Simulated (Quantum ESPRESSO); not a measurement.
# Geometry relaxation, with input and output: NaF (part 2 of 2)

NaF (Fm-3m, 2 atoms in the cell); Kohn-Sham DFT of a periodic cell, PBE, SSSP 1.3 efficiency PBE, no spin polarisation (Quantum ESPRESSO 7.5); cutoff 748.31 eV, 10×10×10 k-mesh, fermi-dirac of 0.05 eV. The structure derives from an entry of the Crystallography Open Database.

Geometry of the input (Å; fractional positions):
```
0.0000  2.3200  2.3200
2.3200  0.0000  2.3200
2.3200  2.3200  0.0000
Na 0.0000  0.0000  0.0000
F  0.5000  0.5000  0.5000
```

**What the program printed, continued**
```
          k = 0.2121 0.0707-0.0707 (  1169 PWs)   bands (ev):

   -46.3384 -18.7154 -18.2249 -18.2222 -17.8474   0.2067   0.6670   0.6682
     8.2348  16.9904  20.0019  20.0853  22.4770  24.8873

          k = 0.2828 0.1414-0.1414 (  1159 PWs)   bands (ev):

   -46.3346 -18.8548 -18.2294 -18.2254 -17.6738  -0.2156   0.5798   0.5909
     9.3408  15.5869  20.2983  20.3024  22.0108  24.5877

          k = 0.3536 0.2121-0.2121 (  1157 PWs)   bands (ev):

   -46.3312 -18.9565 -18.2316 -18.2307 -17.5392  -0.5623   0.4901   0.5261
    10.5896  14.3455  20.0827  20.5601  22.2484  24.3973

          k =-0.2828-0.4243 0.4243 (  1164 PWs)   bands (ev):

   -46.3293 -19.0061 -18.2362 -18.2307 -17.4704  -0.7373   0.4334   0.4966
    11.6477  13.3656  19.8068  20.7599  22.6879  24.1248

          k =-0.2121-0.3536 0.3536 (  1161 PWs)   bands (ev):

   -46.3297 -18.9990 -18.2394 -18.2269 -17.4801  -0.7007   0.4307   0.5130
    11.3544  13.6478  19.6613  20.9835  23.1404  23.5046

          k =-0.1414-0.2828 0.2828 (  1162 PWs)   bands (ev):

   -46.3322 -18.9360 -18.2387 -18.2218 -17.5670  -0.4617   0.4842   0.5697
    10.1687  14.7602  19.6489  21.2075  22.7059  23.5561

          k =-0.0707-0.2121 0.2121 (  1164 PWs)   bands (ev):

   -46.3360 -18.8240 -18.2337 -18.2173 -17.7154  -0.0801   0.5767   0.6460
     8.9424  16.0408  19.6945  20.9196  22.6158  23.9423

          k = 0.0000-0.1414 0.1414 (  1169 PWs)   bands (ev):

   -46.3394 -18.6810 -18.2249 -18.2151 -17.8943   0.3234   0.6773   0.7127
     7.9369  17.4137  19.7579  20.2804  23.3433  24.3430

          k = 0.2828 0.0000-0.0000 (  1170 PWs)   bands (ev):

   -46.3367 -18.7219 -18.2326 -18.2326 -17.8206   0.0739   0.6178   0.6178
     8.7060  16.5147  20.0208  20.0208  21.0889  25.7594

          k = 0.3536 0.0707-0.0707 (  1162 PWs)   bands (ev):

   -46.3336 -18.7746 -18.2394 -18.2387 -17.7451  -0.1847   0.5286   0.5501
     9.6163  15.6019  19.6415  20.1951  20.5802  25.9428

          k = 0.4243 0.1414-0.1414 (  1160 PWs)   bands (ev):

   -46.3304 -18.8388 -18.2477 -18.2424 -17.6547  -0.4196   0.3933   0.4897
    10.7843  14.6589  18.7542  20.4009  20.8716  25.8020

          k =-0.2121-0.4950 0.4950 (  1161 PWs)   bands (ev):

   -46.3283 -18.8890 -18.2603 -18.2407 -17.5806  -0.5529   0.2629   0.4587
    11.9758  13.7496  18.1623  20.5978  21.1695  25.4268

          k =-0.1414-0.4243 0.4243 (  1163 PWs)   bands (ev):

   -46.3280 -18.9140 -18.2696 -18.2349 -17.5454  -0.5631   0.2007   0.4685
    12.2321  13.5875  17.9159  20.8382  21.7113  24.5649

          k =-0.0707-0.3536 0.3536 (  1160 PWs)   bands (ev):

   -46.3297 -18.9106 -18.2683 -18.2271 -17.5600  -0.4666   0.2495   0.5159
    11.1489  14.4704  18.1108  21.2090  22.5508  23.2664

          k = 0.0000-0.2828 0.2828 (  1159 PWs)   bands (ev):

   -46.3328 -18.8790 -18.2544 -18.2204 -17.6223  -0.2947   0.4000   0.5837
     9.9558  15.2883  18.7833  21.7785  21.9607  23.4138

          k = 0.4243-0.0000 0.0000 (  1166 PWs)   bands (ev):

   -46.3315 -18.7083 -18.2487 -18.2487 -17.8020  -0.2924   0.4928   0.4928
    10.3023  15.1649  18.6007  20.2574  20.2574  26.3166

          k = 0.4950 0.0707-0.0707 (  1159 PWs)   bands (ev):

   -46.3290 -18.6850 -18.2617 -18.2540 -17.8096  -0.4045   0.3851   0.4407
    11.3078  14.6147  17.4727  20.3400  20.3826  26.0807

          k =-0.1414-0.5657 0.5657 (  1156 PWs)   bands (ev):

   -46.3271 -18.7090 -18.2895 -18.2531 -17.7524  -0.4233   0.1832   0.4129
    12.4800  14.0661  16.6512  20.2561  20.5145  26.8120

          k =-0.0707-0.4950 0.4950 (  1156 PWs)   bands (ev):

   -46.3265 -18.7708 -18.3070 -18.2464 -17.6670  -0.3415  -0.0352   0.4195
    13.1729  13.7423  16.3016  20.4732  20.6684  26.3565

          k =-0.0000-0.4243 0.4243 (  1157 PWs)   bands (ev):

   -46.3276 -18.8480 -18.2968 -18.2365 -17.5953  -0.3661  -0.0042   0.4585
    12.2589  14.2552  16.8133  20.8979  21.3213  24.7487

          k = 0.5657 0.0000-0.0000 (  1162 PWs)   bands (ev):

   -46.3273 -18.5435 -18.2619 -18.2619 -17.9608  -0.4652   0.3978   0.3978
    12.1239  14.3437  16.2690  20.4344  20.4344  25.0825

          k =-0.0707-0.6364 0.6364 (  1158 PWs)   bands (ev):

   -46.3261 -18.4902 -18.3099 -18.2631 -17.9674  -0.4656   0.2913   0.3765
    13.1685  14.1092  15.3049  20.2588  20.4978  25.2764

          k =-0.0000-0.5657 0.5657 (  1152 PWs)   bands (ev):

   -46.3258 -18.5986 -18.3362 -18.2572 -17.8247  -0.3639   0.0643   0.3847
    13.8320  13.9398  15.0770  20.0093  20.5644  26.5010

          k =-0.7071 0.0000 0.0000 (  1162 PWs)   bands (ev):

   -46.3257 -18.3524 -18.2670 -18.2670 -18.1545  -0.5060   0.3628   0.3628
    13.8965  14.0688  14.3394  20.4998  20.4998  24.5831

          k = 0.2828 0.1414 0.0000 (  1162 PWs)   bands (ev):

   -46.3356 -18.7920 -18.2386 -18.2233 -17.7419  -0.0598   0.5558   0.6207
     9.0425  16.0750  19.5703  20.7072  21.5043  24.9148

          k = 0.3536 0.2121-0.0707 (  1152 PWs)   bands (ev):

   -46.3321 -18.8691 -18.2499 -18.2273 -17.6317  -0.3453   0.4250   0.5483
    10.1683  15.0688  19.0451  20.7704  21.6526  24.5383

          k =-0.2828-0.4243 0.5657 (  1160 PWs)   bands (ev):

   -46.3293 -18.9224 -18.2549 -18.2339 -17.5525  -0.5533   0.3235   0.4856
    11.3887  14.0714  18.6698  20.3775  22.4376  24.0982

          k =-0.2121-0.3536 0.4950 (  1164 PWs)   bands (ev):

   -46.3283 -18.9411 -18.2555 -18.2376 -17.5240  -0.6287   0.2856   0.4612
    12.2006  13.3661  18.5488  20.2264  22.7856  23.8795

          k = 0.4243 0.1414-0.0000 (  1160 PWs)   bands (ev):

   -46.3309 -18.7757 -18.2557 -18.2424 -17.7219  -0.3362   0.4146   0.4858
    10.5635  14.9774  18.5320  20.0038  20.9448  26.0835

          k =-0.2121-0.4950 0.6364 (  1161 PWs)   bands (ev):

   -46.3283 -18.7900 -18.2695 -18.2524 -17.6789  -0.4235   0.2540   0.4203
    11.7237  14.3497  17.6270  19.5477  21.6676  25.6763

          k =-0.1414-0.4243 0.5657 (  1158 PWs)   bands (ev):

   -46.3270 -18.8124 -18.2833 -18.2544 -17.6341  -0.4295   0.1021   0.3956
    12.8150  13.6644  17.1392  19.3224  22.2787  25.0525

          k =-0.0707-0.3536 0.4950 (  1156 PWs)   bands (ev):

   -46.3274 -18.8393 -18.2872 -18.2461 -17.6061  -0.4121   0.0754   0.4202
    12.4097  14.0127  17.1644  19.5714  22.9219  24.0354

          k = 0.0000-0.2828 0.4243 (  1159 PWs)   bands (ev):

   -46.3294 -18.8619 -18.2740 -18.2349 -17.6054  -0.4055   0.2196   0.4807
    11.2674  14.6014  17.8572  20.1682  22.7081  23.7851

          k =-0.1414-0.5657 0.7071 (  1165 PWs)   bands (ev):

   -46.3271 -18.6289 -18.2793 -18.2697 -17.8384  -0.4295   0.3071   0.3602
    12.3252  14.2834  16.4412  19.6389  21.0815  25.9453

          k =-0.0707-0.4950 0.6364 (  1163 PWs)   bands (ev):

   -46.3260 -18.6410 -18.3155 -18.2717 -17.7830  -0.3530   0.1020   0.3302
    13.4123  13.9727  15.7764  19.0045  21.6836  26.6189

          k =-0.0000-0.4243 0.5657 (  1157 PWs)   bands (ev):

   -46.3262 -18.7294 -18.3155 -18.2615 -17.6906  -0.1729  -0.1700   0.3587
    13.3581  14.0260  15.9826  18.9595  22.2419  25.6550

          k =-0.7071 0.1414 0.0000 (  1156 PWs)   bands (ev):

   -46.3257 -18.4794 -18.3441 -18.2750 -17.9303  -0.4336   0.2676   0.3048
    13.9097  14.0475  14.7216  19.5192  21.1288  25.5840

          k =-0.1414-0.4243 0.7071 (  1169 PWs)   bands (ev):

   -46.3267 -18.7369 -18.2901 -18.2759 -17.6940  -0.3326   0.0825   0.3231
    12.8079  14.1531  16.7014  18.5270  22.9088  24.9025

          k =-0.0707-0.3536 0.6364 (  1162 PWs)   bands (ev):

   -46.3260 -18.7116 -18.3016 -18.2875 -17.6984  -0.2243  -0.0502   0.2784
    13.6187  13.8252  16.3236  18.0593  23.8640  24.1813

          k =-0.7071 0.2828 0.0000 (  1160 PWs)   bands (ev):

   -46.3256 -18.6343 -18.3226 -18.2962 -17.7564  -0.2347   0.0321   0.2123
    13.9465  13.9983  15.6560  17.9595  22.9407  25.7613

     the Fermi energy is     4.1387 ev

!    total energy              =    -144.20205900 Ry
     estimated scf accuracy    <          3.9E-11 Ry
     smearing contrib. (-TS)   =       0.00000000 Ry
     internal energy E=F+TS    =    -144.20205900 Ry

     The total energy is F=E-TS. E is the sum of the following terms:
     one-electron contribution =     -86.91716153 Ry
     hartree contribution      =      50.23201616 Ry
     xc contribution           =     -23.88200499 Ry
     ewald contribution        =     -83.63490864 Ry

     convergence has been achieved in   9 iterations

     Forces acting on atoms (cartesian axes, Ry/au):

     atom    1 type  1   force =    -0.00000000   -0.00000000    0.00000000
     atom    2 type  2   force =     0.00000000    0.00000000   -0.00000000

     Total force =     0.000000     Total SCF correction =     0.000000

     Computing stress (Cartesian axis) and pressure

          total   stress  (Ry/bohr**3)                   (kbar)     P=       24.65
   0.00016753  -0.00000000  -0.00000000           24.65       -0.00       -0.00
  -0.00000000   0.00016753  -0.00000000           -0.00       24.65       -0.00
  -0.00000000  -0.00000000   0.00016753           -0.00       -0.00       24.65

     BFGS Geometry Optimization
     Energy error            =      1.2E-62 Ry
     Gradient error          =      7.0E-32 Ry/Bohr

     bfgs converged in   1 scf cycles and   0 bfgs steps
     (criteria: energy <  1.0E-05 Ry, force <  4.0E-04 Ry/Bohr)

     End of BFGS Geometry Optimization

     Final energy             =    -144.2020589992 Ry
Begin final coordinates

ATOMIC_POSITIONS (alat)
Na               0.0000000000        0.0000000000        0.0000000000
F                0.7071067822        0.7071067822        0.7071067822
End final coordinates

=------------------------------------------------------------------------------=
   JOB DONE.
=------------------------------------------------------------------------------=
```

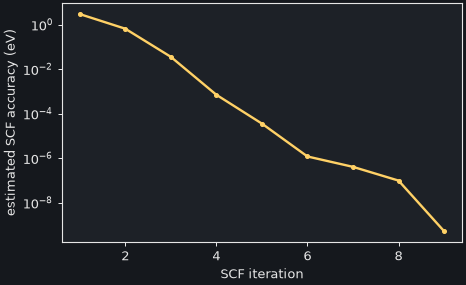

Convergence of the self-consistent field: estimated SCF accuracy against the iteration. The field takes 9 iterations in all.

**Key numbers**

```csv
quantity,value
outcome,converged
space group (tolerance 0.01 Å),Fm-3m (225)
electrons treated,16
free energy,−1961.9690 eV
Fermi energy,4.139 eV
gap on the k-point mesh,6.27 eV
pressure,2.46 GPa
final volume,24.97 Å³
largest force (length of the vector),under 0.001 eV/Å
hardware,"1 thread of Arm Neoverse V1, 24 GiB of memory available, shared host"
wall time,12 s
peak memory,0.11 GiB
```
